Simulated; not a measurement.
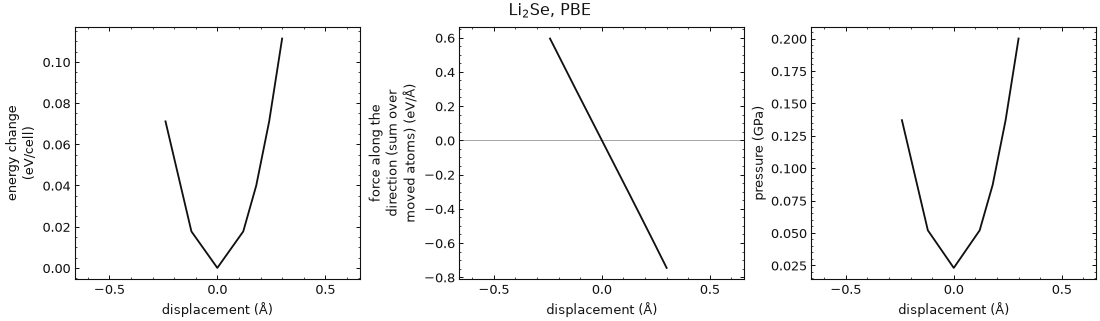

The picture above shows the energy change, force along the direction (sum over moved atoms) and pressure against displacement for Li₂Se, space group Fm-3m (No. 225).

The given structure:
```
CELL_PARAMETERS angstrom
6.00500 0.00000 0.00000
0.00000 -6.00500 0.00000
0.00000 0.00000 -6.00500
ATOMIC_POSITIONS crystal
Li 0.25000 0.25000 0.25000
Li 0.75000 0.75000 0.25000
Li 0.75000 0.25000 0.75000
Li 0.25000 0.75000 0.75000
Li 0.75000 0.75000 0.75000
Li 0.25000 0.25000 0.75000
Li 0.25000 0.75000 0.25000
Li 0.75000 0.25000 0.25000
Se 0.00000 0.50000 0.50000
Se 0.50000 0.00000 0.50000
Se 0.50000 0.50000 0.00000
Se 0.00000 0.00000 0.00000
```

Computed with an electronic-structure code: one atom of a crystal moved along a line, all else fixed, by plane-wave density functional theory with PAW datasets, free energies less that of the undisturbed cell, pressure positive in compression; scalar-relativistic. Level: PBE, no spin polarisation.

- wave cutoff: 420 eV
- k mesh: 4×4×4
- occupations: Gaussian
- smearing width: 0.05 eV
- k shift: (0, 0, 0) (mesh steps)
- start: as given
- moved atom: 1
- direction: (0, 1, 0) (Cartesian unit vector)

The points at displacement −0.48, −0.24, 0.12, 0.36 and 0.6 follow from computed ones by symmetry.

The points at displacement −0.60 Å, −0.48 Å, −0.36 Å, 0.36 Å, 0.42 Å, 0.48 Å, 0.54 Å and 0.60 Å are left out of the plot. What values does the calculation give there?

```csv
displacement (Å),energy change (eV/cell),force along the direction (sum over moved atoms) (eV/Å),pressure (GPa)
-0.60,0.4512,1.53,0.695
-0.48,0.2870,1.21,0.464
-0.36,0.1606,0.90,0.275
0.36,0.1606,-0.90,0.275
0.42,0.2191,-1.05,0.364
0.48,0.2870,-1.21,0.464
0.54,0.3643,-1.37,0.574
0.60,0.4512,-1.53,0.695
```

Limits of the calculation: reference crystal is not relaxed.

Cost: 10 of the runs behind this (PBE single point; inputs of 12 atoms) needed 5.8 to 11 s of wall time each (median 10 s), on 2 threads of Arm Neoverse V2. Launch command: `dft run input.yaml --threads 2 --pin off --max-ram 2560MiB --backend cpu --events-out ev --progress --plain --runs-dir out`. The hosts were shared, so the times are rough. The program was a development build.
